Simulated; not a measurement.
Input of the run:

```yaml
crystal:
  lattice:
    - [0.0, 2.8084536552, 2.8084536552]
    - [2.8084536552, 0.0, 2.8084536552]
    - [2.8084536552, 2.8084536552, 0.0]
  atoms:
    - { symbol: Se, position: [0.5, 0.5, 0.5] }
    - { symbol: Ge, position: [0.0, 0.0, 0.0] }
hamiltonian:
  xc: lda
  pseudopotentials: { kind: paw }
kpoints:
  mp_grid: { grid: [8, 8, 8] }
  band_path:
    path:
      - [[0.0, 0.0, 0.0], [0.5, 0.0, 0.5], [0.5, 0.25, 0.75], [0.375, 0.375, 0.75], [0.0, 0.0, 0.0], [0.5, 0.5, 0.5], [0.625, 0.25, 0.625], [0.5, 0.25, 0.75], [0.5, 0.5, 0.5], [0.375, 0.375, 0.75]]
      - [[0.625, 0.25, 0.625], [0.5, 0.0, 0.5]]
    npoints: 14
scf:
  occupations: { method: fermi_dirac, width: 0.05 }
  n_extra_bands: 6
output:
  forces: true
  stress: true
  eigenvalues: true
  fatbands: true
```

System: rocksalt GeSe, space group Fm-3m (No. 225), 2 atoms in the primitive cell.

LDA, built-in PAW, no spin polarisation, no spin-orbit coupling, 8×8×8 k mesh, 420 eV cutoff, Fermi-Dirac smearing of 0.05 eV.

Predict the main features of the band structure. The path is Γ–X–W–K–Γ–L–U–W–L–K|U–X.

The material is gapped. The gap along this path is 0.08 eV and indirect, from the valence-band top at L to the conduction-band bottom between L and U; the smallest direct gap is 0.15 eV, between L and U. It is not wide against the smearing used. At L the lowest conduction band lies only 0.08 eV higher. The top valence level at L is a single band, not degenerate (spin aside). The top valence band spans 4.1 eV and the lowest conduction band 4.0 eV. The direct gaps are 6.94 eV at X, 6.56 eV at K and 2.00 eV at W.

Spin-orbit coupling is left out, which matters for Se and Ge. The PAW data sets were made with another functional. LDA, GGA and most meta-GGA functionals understate gaps. The cell is at −3 GPa in this functional. The usual form of GeSe is layered orthorhombic.

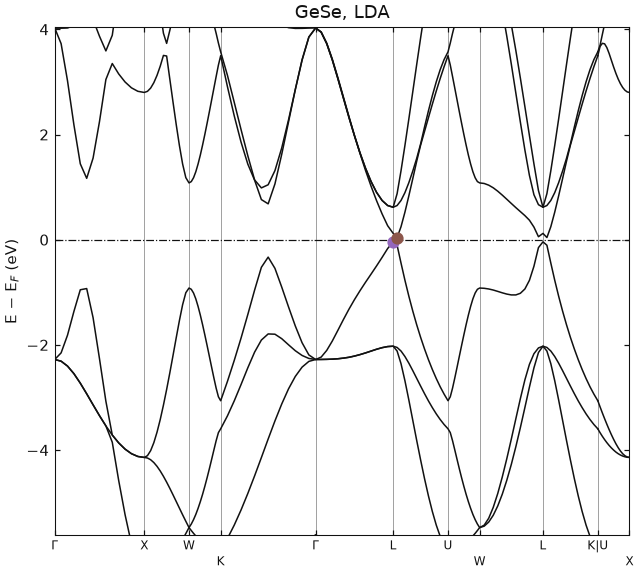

Band structure. Energies are counted from the Fermi level, put mid-gap where there is a gap.

The LDA band structure behind this (2 atoms in its input) needed 2.4 s (wall time) on 2 threads of Arm Neoverse V2, with a peak memory of 0.32 GiB. Command: `dft run input.yaml --threads 2 --pin off --max-ram 5632MiB --backend cpu --events-out ev --progress --plain --runs-dir out`. The host was shared, and the program was a development build.
